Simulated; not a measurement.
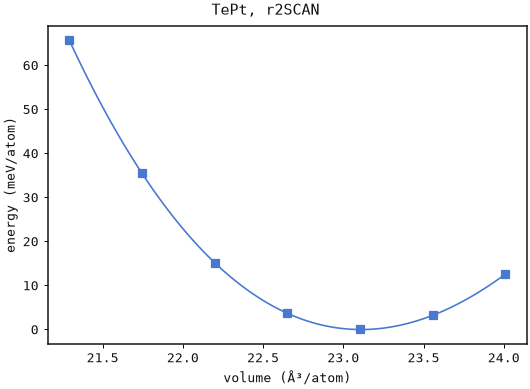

The figure shows the energy against volume for TePt, space group R-3m (No. 166).

The given structure:
```
Pt Te
1.0
     1.98157    1.14406    6.66103
    -1.98157    1.14406    6.66103
     0.00000   -2.28812    6.66103
Pt Te
2 2
Cartesian
  0.0000 0.0000 2.5911
  0.0000 0.0000 17.3920
  0.0000 0.0000 8.0332
  0.0000 0.0000 11.9499
```

How it was computed, with an electronic-structure code: plane-wave DFT, no spin polarisation; energies at scaled volumes of the given cell, shape and fractions fixed, counted from the fit's minimum, third-order Birch-Murnaghan fit. Level: r2SCAN.

```csv
setting,value
k mesh,8×8×8
occupations,Fermi–Dirac
smearing width,0.05 eV
potentials,built-in PAW
wave cutoff,500 eV
density cutoff,2000 eV
```

This calculation gives: equilibrium volume 23.11 Å³/atom and bulk modulus 124 GPa.

Now the level changes from r2SCAN to LDA. The second calculation uses wave cutoff 420.0 eV. What happens?

The equilibrium volume falls from 23.11 to 22.17 Å³/atom (−4.1 %) and the bulk modulus rises from 124 to 140 GPa (+13 %).

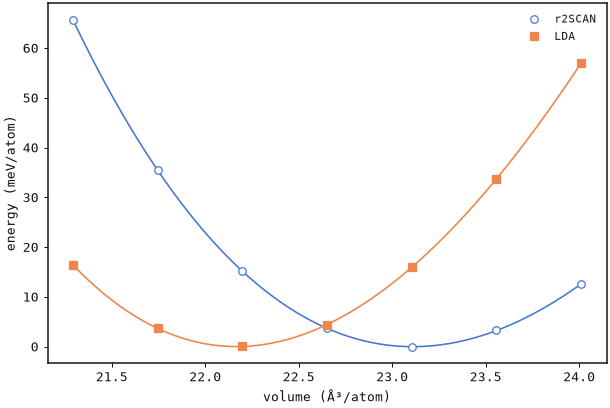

The two results together.

For both, limits of the calculation: spin-orbit coupling left out, heavy elements; the atomic fractions, and in a volume scan the shape, are frozen while scaling, which makes layered, chain and framework solids too stiff.

V0 and the bulk modulus come from third-order Birch–Murnaghan fits.

Wall time of the runs with 4 atoms in the input: LDA single point (7 runs), 9.1 to 13 s each; r2SCAN single point (7 runs), 23 to 33 s each; LDA equation of state, 79 s; r2SCAN equation of state, 3.3 min. They ran on one thread of Intel Xeon at 2.3 GHz. This isn't a like-for-like benchmark. The hosts were shared, so the times are rough. The program was a development build.
